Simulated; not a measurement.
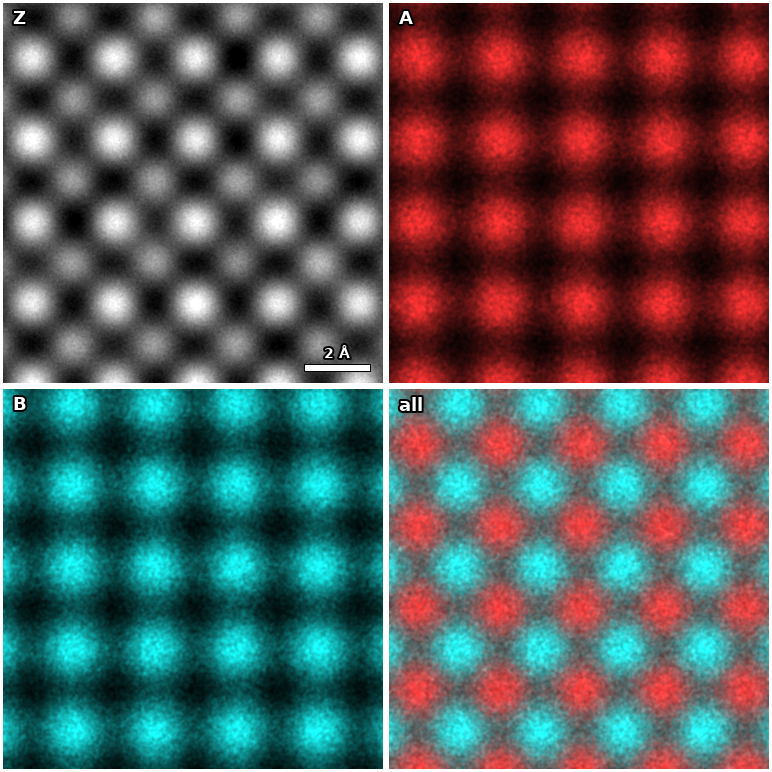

CoSi2 (Fm-3m, No. 225) along [001]. Panel Z: The image is simulated as a sum over atoms of Z^1.6, blurred by a 1.30 Å probe (no channelling). The probe carries 15 % of its weight in a tail 2.5 times as wide. Shot noise and the speckle of an amorphous layer were added. The other panels are simulated element maps (the number of atoms of one element along the beam, blurred by 1.7 Å, with counting noise; each on its own scale, no channelling); the last overlays them. Structure: coordinates from a relaxation at a target pressure of 25 GPa with DFT PBE, scalar-relativistic, plane waves, PAW.

```yaml
crystal:
  lattice:
    - [5.16828, 0.00000, 0.00000]
    - [0.00000, 5.16828, 0.00000]
    - [0.00000, 0.00000, 5.16828]
  atoms:
    - { symbol: Co, position: [0.00000, 0.00000, 0.00000] }
    - { symbol: Si, position: [0.25000, 0.75000, 0.75000] }
    - { symbol: Si, position: [0.25000, 0.25000, 0.75000] }
    - { symbol: Co, position: [0.00000, 0.50000, 0.50000] }
    - { symbol: Si, position: [0.25000, 0.25000, 0.25000] }
    - { symbol: Si, position: [0.25000, 0.75000, 0.25000] }
    - { symbol: Co, position: [0.50000, 0.00000, 0.50000] }
    - { symbol: Si, position: [0.75000, 0.75000, 0.25000] }
    - { symbol: Si, position: [0.75000, 0.25000, 0.25000] }
    - { symbol: Co, position: [0.50000, 0.50000, 0.00000] }
    - { symbol: Si, position: [0.75000, 0.25000, 0.75000] }
    - { symbol: Si, position: [0.75000, 0.75000, 0.75000] }
```

**Which element does each lettered map show?**

A: Co, B: Si. The projected cell (2.58 × 2.58 Å, 90°) holds 2 columns: 1 of Co and 1 of Si. No column is shared by two of the mapped elements.

The run behind this (3 atoms in its input) took 23 s of wall time on one thread (processor not recorded). Launch command: `dft run input.yaml --threads 1 --pin off --max-ram 1331MiB --backend cpu --events-out ev --progress --plain --runs-dir out`. The program was a development build.
